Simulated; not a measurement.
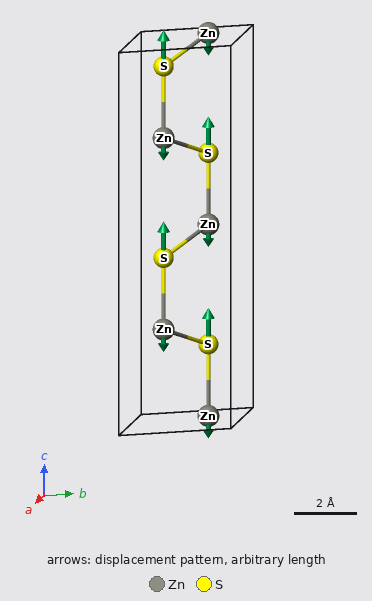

Phonons of a crystal of ZnS, at the zone centre of a doubled cell. The levels lie at 56 (×4), 70 (×2), 136 (×2), 188, 257, 263 (×2), 264 (×4), 268 (×2), 321, 323 (×2) cm⁻¹. One mode is drawn. Displacements are drawn as green arrows; their common scale and sign are arbitrary. Style: ball-and-stick. Shown: the cell of the calculation, slightly off an axis.

All numbers below come from DFT PBE, scalar-relativistic, plane waves, PAW. Settings: plane-wave cutoff 420 eV; k-point mesh 12 × 12 × 2; occupations gaussian; smearing width 0.05 eV; no spin polarisation.

Frequencies are those without the non-analytic (LO–TO) term.

Question: To which level does it belong?

Answer: The level at 257 cm⁻¹. This is a non-degenerate mode, level 5 of 10, counted from below (the three translations aside). The S sublattice moves against the Zn sublattice, along c of the drawn cell; it stretches short S–Zn bonds (2.36 Å); the kinetic energy is shared as S 67 %, Zn 33 %. It repeats in both halves of the doubled cell: it is a zone-centre mode of the crystal.

Timing: the PBE phonon run behind this took 4.1 min (wall time) on 2 threads of AMD EPYC (Zen 3), with a peak memory of 0.81 GiB. Launch command: `dft run input.yaml --threads 2 --pin off --max-ram 5120MiB --backend cpu --events-out ev --progress --plain --runs-dir out`. The host was shared, so the time is rough. The program was a development build.
